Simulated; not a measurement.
The structure in question:

```yaml
crystal:
  lattice:
    - [2.87085, 0.00000, 0.00000]
    - [-1.43543, 2.48623, 0.00000]
    - [0.00000, 0.00000, 17.06425]
  atoms:
    - { symbol: W, position: [0.66667, 0.33333, 0.65659] }
    - { symbol: W, position: [0.33333, 0.66667, 0.34341] }
    - { symbol: W, position: [0.00000, 0.00000, 0.79395] }
    - { symbol: W, position: [0.66667, 0.33333, 0.06868] }
    - { symbol: W, position: [0.33333, 0.66667, 0.93132] }
    - { symbol: W, position: [0.00000, 0.00000, 0.20605] }
```

**What does this file describe?**

The element is tungsten. The lattice is primitive hexagonal and the space group P-3m1 (No. 164). The cell holds six atoms. W takes three kinds of site: 2d with nine W at 2.87 Å; 2c with twelve W in a cuboctahedral arrangement at 2.87 Å; 2d with twelve W in a cuboctahedral arrangement at 2.87 Å. The contacts within bonding distance build W layers parallel to (001).

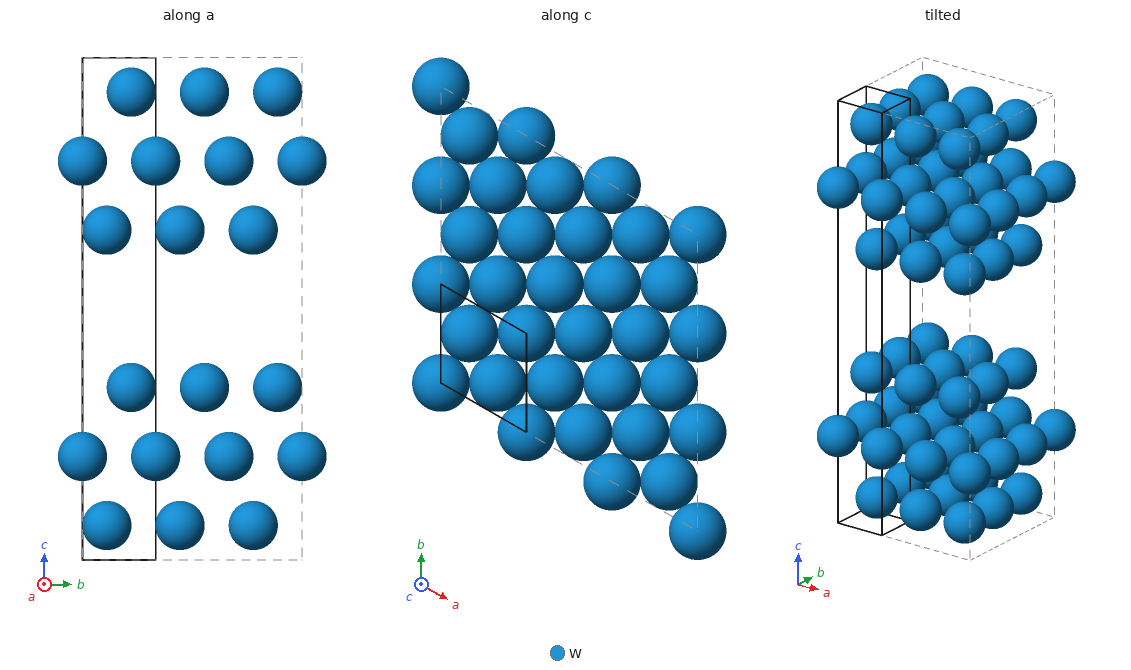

A spheres-only rendering, viewed along the a axis, along the c axis and slightly off an axis. The picture spans 3×3×1 cells, one conventional unit cell being drawn with solid lines. Colours: tungsten blue.

Its origin is a structure as deposited in the Crystallography Open Database. The crystal was then opened or pressed together across a cut. It was run through an electronic-structure code as a DFT input.

At this level of theory the run's own cell isn't at rest (stretched, at -16 GPa), so its distances can differ from those at equilibrium, the more so the softer the solid.

Time and hardware: the PBEsol single point behind this (6 atoms in its input) took 32 s of wall time on 2 threads of Intel Xeon Platinum 8259CL (Skylake/Cascade Lake), with a peak memory of 0.88 GiB. Launch command: `dft run input.yaml --threads 2 --pin off --max-ram 5120MiB --backend cpu --events-out ev --progress --plain --runs-dir out`. The host was shared with other jobs. The program was a development build.
